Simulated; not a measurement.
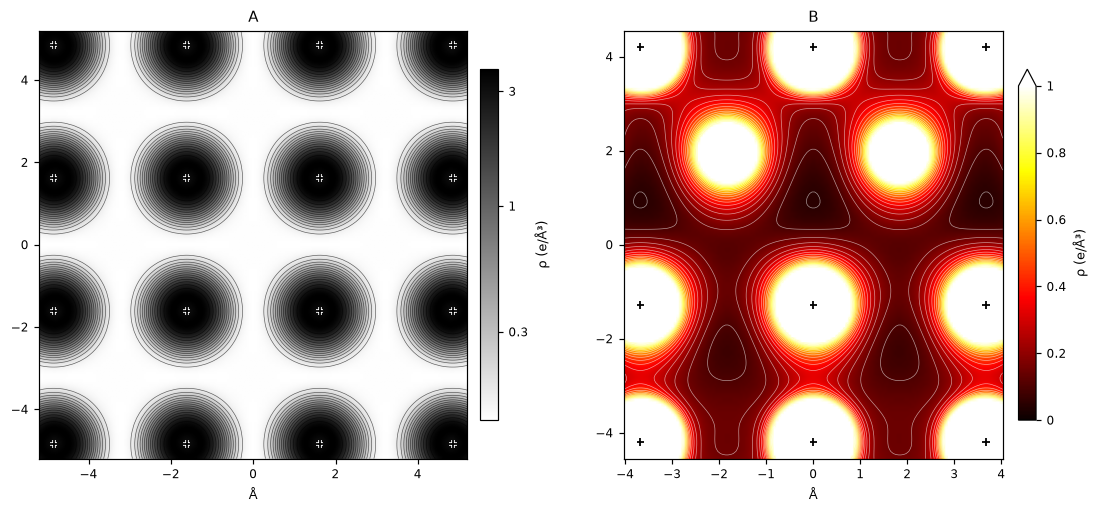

The valence charge density (pseudo) of 2 systems, each on a plane through atoms (crosses mark nuclei in the plane).

These are results of an electronic-structure code, DFT r2SCAN, scalar-relativistic, plane waves, PAW, not measurements.

System 1: Y, the (001) plane of the conventional cell. Space group I4/mmm; changed on purpose from its base cell (strain -0.080 along x and y, -0.040 along z, atoms carried along); computed pressure about 17 GPa in this cell; computed without spin polarisation.

```
CELL_PARAMETERS angstrom
2.28620 -2.28620 0.00000
2.28620 2.28620 0.00000
0.00000 0.00000 4.77120
ATOMIC_POSITIONS crystal
Y 0.00000 0.00000 0.00000
Y 0.50000 0.50000 0.50000
```

System 2: NbSb2, the (100) plane of the conventional cell. Space group C2/m.

```
Nb Sb
1.0
    10.28413    0.00000   -0.01770
     0.00000    3.67766    0.00000
    -4.20067    0.00000    7.27703
Nb Sb
4 8
Direct
  0.15188 0.00000 0.19073
  0.65188 0.50000 0.19073
  0.34812 0.50000 0.80927
  0.84812 0.00000 0.80927
  0.40455 0.00000 0.10923
  0.90455 0.50000 0.10923
  0.09545 0.50000 0.89077
  0.59545 0.00000 0.89077
  0.35110 0.50000 0.46445
  0.85110 0.00000 0.46445
  0.14890 0.00000 0.53555
  0.64890 0.50000 0.53555
```

> Which map belongs to which system?

Panel A is system 1, Y: the plane holds Y. Y–Y (3.23 Å): ρ is about 0.13 e/Å³ halfway. Panel B is system 2, NbSb2: the plane holds Nb and Sb. Nb–Sb (2.91 Å): ρ is about 0.34 e/Å³ halfway.

Wall time of the runs: r2SCAN single point, 21 s on one thread of Arm Neoverse N1; r2SCAN cell relaxation (6 atoms), 14 min on one thread of Arm Neoverse V1. Launch command: `dft run input.yaml --threads 1 --pin off --max-ram 2560MiB --backend cpu --events-out ev --progress --plain --runs-dir out`. This isn't a like-for-like benchmark. The hosts were shared, and the program was a development build.
